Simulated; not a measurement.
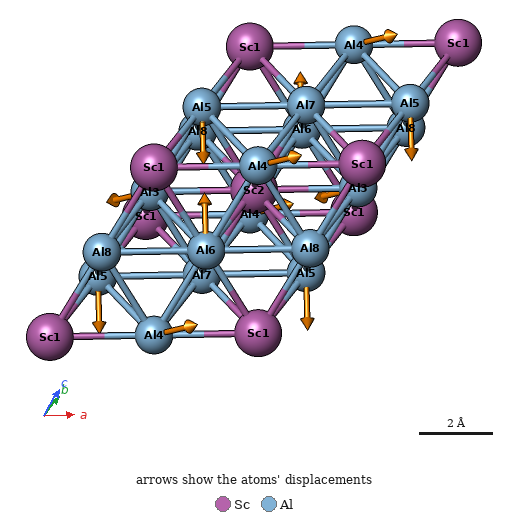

Lattice vibrations of a crystal of ScAl3, space group Pm-3m (No. 221), at the zone centre of a doubled cell. The levels lie at 152 (×2), 184 (×3), 236 (×3), 243 (×3), 260 (×3), 290, 337 (×3), 346 (×3) cm⁻¹. One mode is drawn. The orange arrows give the relative displacements of the atoms. Style: ball-and-stick. Shown: the cell of the calculation, from a free direction.

Level of theory: DFT PBEsol, scalar-relativistic, plane waves, PAW. Set-up: plane-wave cutoff 420 eV; k-point mesh 10 × 10 × 10; occupations gaussian; smearing width 0.15 eV; no spin polarisation.

### To which level does it belong?

The level at 236 cm⁻¹. This is a triply degenerate mode (one member of the set is drawn), level 3 of 8, counted from below (the three translations aside). The Sc atoms stay at rest; atoms of one kind move against one another, with no net shift of their sublattice. It changes sign from one half of the doubled cell to the other: it belongs to the zone boundary, q = (1/2, 1/2, 1/2) in the reciprocal vectors of the undoubled cell.

Time and hardware: the PBEsol phonon run behind this needed 63 s (wall time) on 2 threads of Arm Neoverse V2, with a peak memory of 0.81 GiB. The command was `dft run input.yaml --threads 2 --pin off --max-ram 5120MiB --backend cpu --events-out ev --progress --plain --runs-dir out`. The host was shared with other jobs. The program was a development build.
